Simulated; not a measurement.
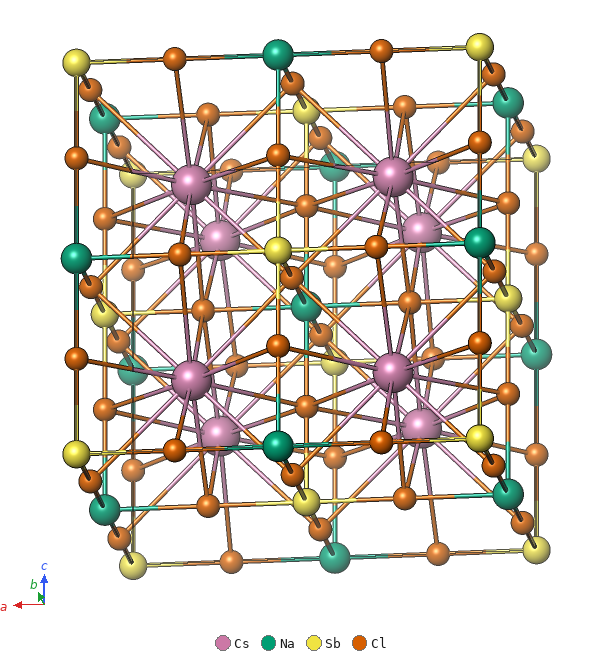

The crystal in a ball-and-stick representation, seen from a general direction. Atoms at the boundary of the conventional unit cell (the box) are drawn once for each face, edge or corner they touch.

This is Cs2NaSbCl6. Its lattice is face-centred cubic, its space group Fm-3m (No. 225). This arrangement goes by the name double perovskite (elpasolite, K₂NaAlF₆ type). In the cell are 8 Cs, 4 Na, 4 Sb, 24 Cl, which makes 4 formula units. Cs sits among twelve Cl in a cuboctahedral arrangement. About every Na there are six Cl in an octahedral arrangement. The Sb atoms are each bonded to six Cl in an octahedral arrangement. Cl is linked to four Cs, one Na and one Sb in a distorted octahedral arrangement. With all bonds counted the structure is a three-dimensional framework. Leaving out the bonds to Cs and Na, what remains is separate SbCl6 groups.

The starting point was a structure listed in the Materials Project. Earlier steps of the study may have refined or changed the cell and positions. It was run through an electronic-structure code as a DFT input.

Cost: the PBE single point behind this (10 atoms in its input) took 13 s of wall time on 2 threads of Arm Neoverse N1, with a peak memory of 0.65 GiB. Command: `dft run input.yaml --threads 2 --pin off --max-ram 5120MiB --backend cpu --events-out ev --progress --plain --runs-dir out`. The host was shared, so the time is rough. The program was a development build.
